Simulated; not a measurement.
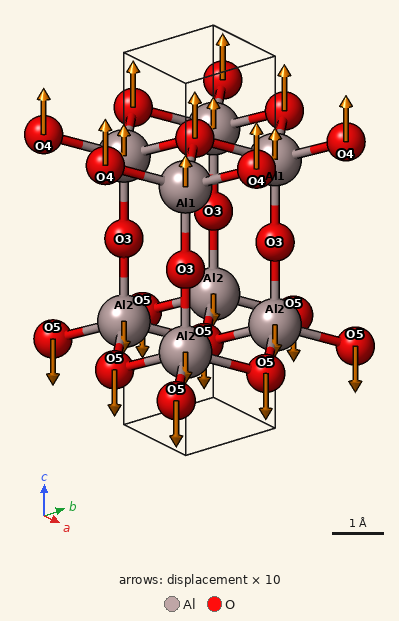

A relaxation of a crystal of Al₂O₃ (set up in P-3m1). The starting structure is drawn; orange arrows show the displacements (the part carried along by the change of the cell is left out), magnified 10 times.

The picture is a ball-and-stick view of the cell of the calculation, seen slightly off an axis.

The run lets cell and atoms move.

These are results of an electronic-structure code, Kohn-Sham DFT of a periodic cell, PBE, built-in PAW, not measurements.

Input file:
```yaml
crystal:
  lattice:
    - [3.017482544, 0.0, 0.0]
    - [-1.508741272, 2.6132165386, 0.0]
    - [0.0, 0.0, 7.5746360022]
  atoms:
    - { symbol: Al, position: [0.0, 0.0, 0.722049] }
    - { symbol: Al, position: [0.0, 0.0, 0.277951] }
    - { symbol: O, position: [0.0, 0.0, 0.5] }
    - { symbol: O, position: [0.6666666667, 0.3333333333, 0.800546] }
    - { symbol: O, position: [0.3333333333, 0.6666666667, 0.199454] }
hamiltonian:
  xc: pbe
  pseudopotentials: { kind: paw }
kpoints:
  mp_grid: { grid: [7, 7, 3] }
scf:
  occupations: { method: fermi_dirac, width: 0.05 }
output:
  forces: true
  stress: true
  eigenvalues: true
relax:
  f_tol: 0.01
  max_steps: 40
  cell: { stress_tol: 0.05, p_target: 5.0 }
```

Run as
```bash
dft run input.yaml --threads 2 --pin off --max-ram 5632MiB --backend cpu --events-out ev --progress --plain --runs-dir out
```

> Atoms of which element are displaced furthest, and by how much?

Oxygen: up to 0.096 Å, against 0.066 Å for aluminium.

> What happened in the run?

The largest moves relative to the cell, 0.096 Å, are those of O4 and O5. O4 goes along +c. By element the largest moves are O 0.096 Å, Al 0.066 Å. Cell: a = b 3.017 → 2.981 Å (−1.2 %), c 7.575 → 7.223 Å (−4.6 %). Volume −6.9 %. Among the contacts that change: Al1–O4 1.841 → 1.822 Å, Al1–O3 1.682 → 1.670 Å. The space group stays P-3m1 (No. 164). After 8 accepted moves (11 points after the start) the energy has risen by 13.7 meV per atom. With the target pressure of 5 GPa, the enthalpy E + pV changes by −12.1 meV per atom. Largest force component: 0.12 eV/Å at the start, 0.00016 eV/Å at the end. Pressure: −0.53 GPa at the start and 4.99 GPa at the end. The SCF was repeated 3 times at an unchanged geometry on a basis and grid sized afresh for the cell, which shifted the energy by 1.9 meV per atom at most. Cost: 11 s on 2 threads of Arm Neoverse V1, with other jobs on the host, peak memory 0.31 GiB.

Limits of the set-up: without a dispersion correction the spacing of layers or molecules that only dispersion holds together is unreliable.
